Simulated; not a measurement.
Start from this file.

```
Ti Al C
1.0
     3.02772    0.00000    0.00000
    -1.51386    2.62208    0.00000
     0.00000    0.00000   18.33641
Ti Al C
6 2 4
Direct
  0.00000 0.00000 0.00000
  0.00000 0.00000 0.50000
  0.33333 0.66667 0.12706
  0.66667 0.33333 0.62706
  0.33333 0.66667 0.37294
  0.66667 0.33333 0.87294
  0.00000 0.00000 0.25000
  0.00000 0.00000 0.75000
  0.33333 0.66667 0.56929
  0.66667 0.33333 0.06929
  0.33333 0.66667 0.93071
  0.66667 0.33333 0.43071
```

> Summarise the structure in words.

It has the composition Ti3AlC2. Space group: P6_3/mmc (No. 194). Lattice: primitive hexagonal. It has 12 atoms to the cell (6 Ti, 2 Al, 4 C).

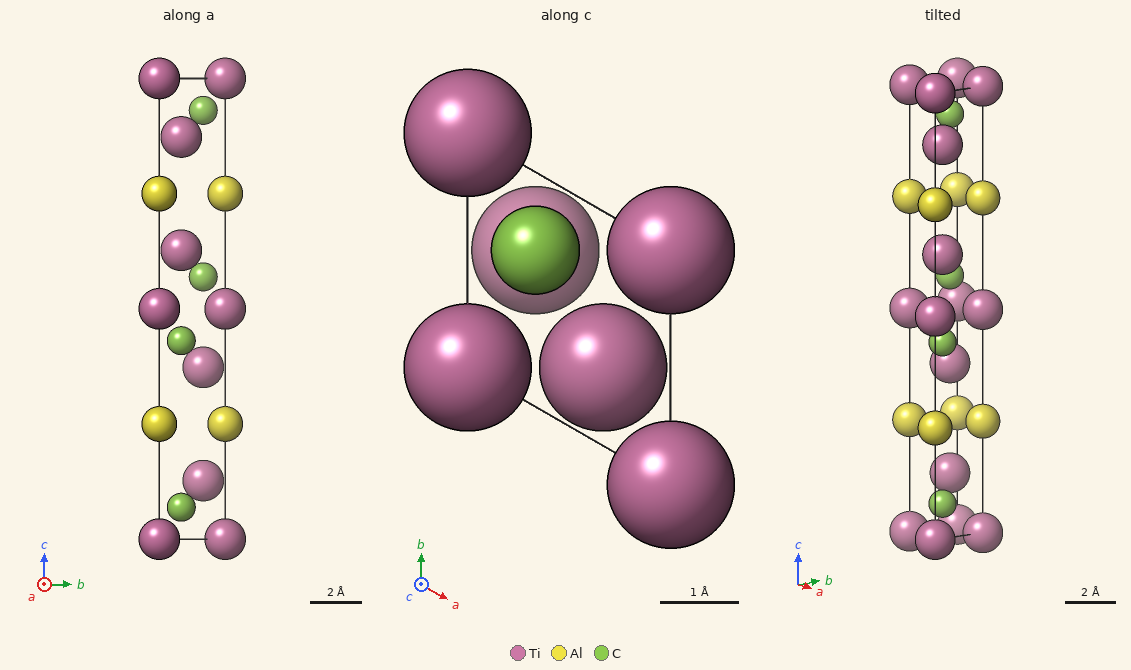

An orthographic spheres-only view of the structure, along the a axis, along the c axis and slightly off an axis. Thin lines show the conventional unit cell, with boundary atoms drawn in all their periodic places. Colours: titanium pink, aluminium yellow, carbon green.

The structure was taken from a structure as deposited in the Crystallography Open Database. It is drawn as it came out of a relaxation with DFT LDA, scalar-relativistic, plane waves, PAW.

Timing: a run of the LDA cell relaxation behind this (12 atoms in its input) took 51 s on 4 threads of Intel Xeon at 2.5 GHz (Skylake/Cascade Lake), with a peak memory of 0.72 GiB. Launch command: `dft run input.yaml --threads 4 --pin off --max-ram 12288MiB --backend cpu --events-out ev --progress --plain --runs-dir out`. The host was shared, and the program was a development build.
